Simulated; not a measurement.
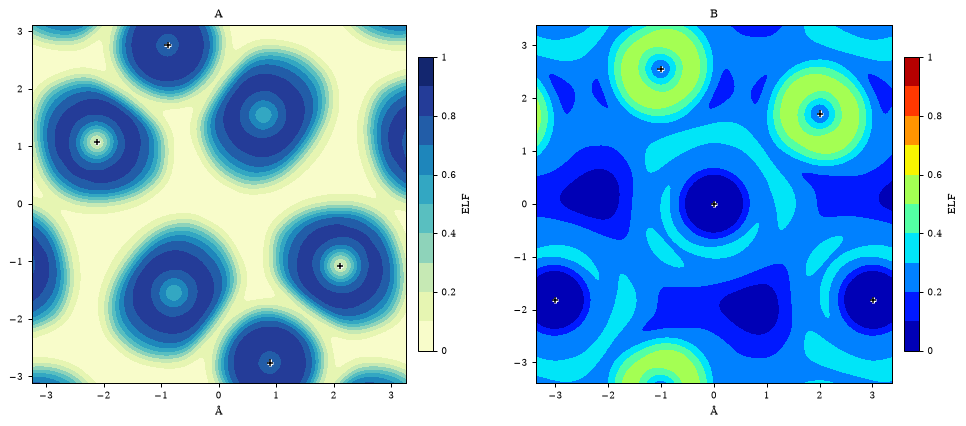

The electron localisation function of 2 systems, each on a plane through atoms (crosses mark nuclei in the plane).

These are results of an electronic-structure code, DFT PBEsol, scalar-relativistic, plane waves, PAW, not measurements.

System 1: SnPd, the (010) plane of the conventional cell. Space group Pnma; changed on purpose from its base cell (volume × 0.94, shape and atoms relaxed); computed pressure about 8 GPa in this cell.

```
Sn Pd
1.0
     6.02663    0.00000    0.00000
     0.00000    3.89642    0.00000
     0.00000    0.00000    6.07193
Sn Pd
4 4
Direct
  0.81654 0.75000 0.60055
  0.18346 0.25000 0.39945
  0.68346 0.25000 0.10055
  0.31654 0.75000 0.89945
  0.98419 0.75000 0.18067
  0.01581 0.25000 0.81933
  0.51581 0.25000 0.68067
  0.48419 0.75000 0.31933
```

System 2: HfO₂, the (111) plane of the conventional cell. Space group P4₂/mnm; a structure from a database of computed crystals, not necessarily the ambient phase.

```
Hf O
1.0
     4.83012    0.00000    0.00000
     0.00000    4.83012    0.00000
     0.00000    0.00000    3.20972
Hf O
2 4
Direct
  0.00000 0.00000 0.00000
  0.50000 0.50000 0.50000
  0.19497 0.80503 0.50000
  0.30503 0.30503 0.00000
  0.69497 0.69497 0.00000
  0.80503 0.19497 0.50000
```

Which map belongs to which system?

Panel A is system 2, HfO₂: the plane holds Hf and O. Hf–O (2.08 Å): the ELF peaks at about 0.85 in the valence shell of O, 0.6 Å from its nucleus, and drops to about 0.20 between the two atoms (no shared electron pair shows on this line). Panel B is system 1, SnPd: the plane holds Sn and Pd. Sn–Pd (2.63 Å): the ELF is about 0.30 at the midpoint; no shared electron pair shows on this line.

Wall-clock times: PBEsol cell relaxation (6 atoms), 8.1 s on 4 threads of AMD EPYC 9R45 (Zen 5); PBEsol fixed-volume relaxation (8 atoms), 3.5 min on 2 threads of Arm Neoverse V2. Launch command of the longer: `dft run input.yaml --threads 2 --pin off --max-ram 5120MiB --backend cpu --events-out ev --progress --plain --runs-dir out`. This isn't a like-for-like benchmark. The hosts were shared with other jobs. The program was a development build.
